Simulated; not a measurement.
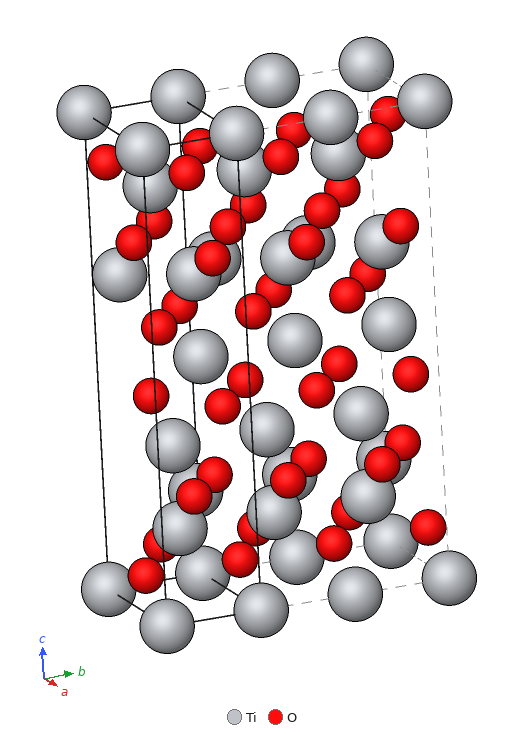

An orthographic spheres-only view of the structure, slightly off an axis. A 1×3×1 array of cells is drawn; the unit cell has the solid edges.

Ti2O3, a = 5.16 Å, b = 3.01 Å, c = 14.36 Å, α = 85.19°, β = 98.71°, γ = 90.00°.

Computed with an electronic-structure code, DFT r2SCAN, scalar-relativistic, plane waves, PAW. Settings: E_cut = 500 eV, Brillouin-zone sampling on a 7×11×3 mesh, Gaussian smearing of 0.03 eV, no spin polarisation.

Question: Is it conducting or gapped at this level?

Answer: No gap: in this calculation bands cross the Fermi level.

Question: State the hydrostatic pressure.

Answer: The computed pressure is 5.0 GPa (compressed: it would expand). The stress isn't hydrostatic: its largest component is 11.4 GPa in size.

The structure comes from a structure listed in the Materials Project. The cell was then strained or its atoms displaced on purpose. An electronic-structure calculation with the program was run on it.

At this level of theory the run's own cell isn't at rest (compressed, at 5 GPa and forces up to 11.5 eV/Å), so its distances can differ from those at equilibrium, the more so the softer the solid.

The r2SCAN single point behind this (20 atoms in its input) needed 3.3 min of wall time on 2 threads of Intel Xeon 6975P-C (Granite Rapids), with a peak memory of 2.6 GiB. Launch command: `dft run input.yaml --threads 2 --pin off --max-ram 5120MiB --backend cpu --events-out ev --progress --plain --runs-dir out`. The host was shared with other jobs. The program was a development build.
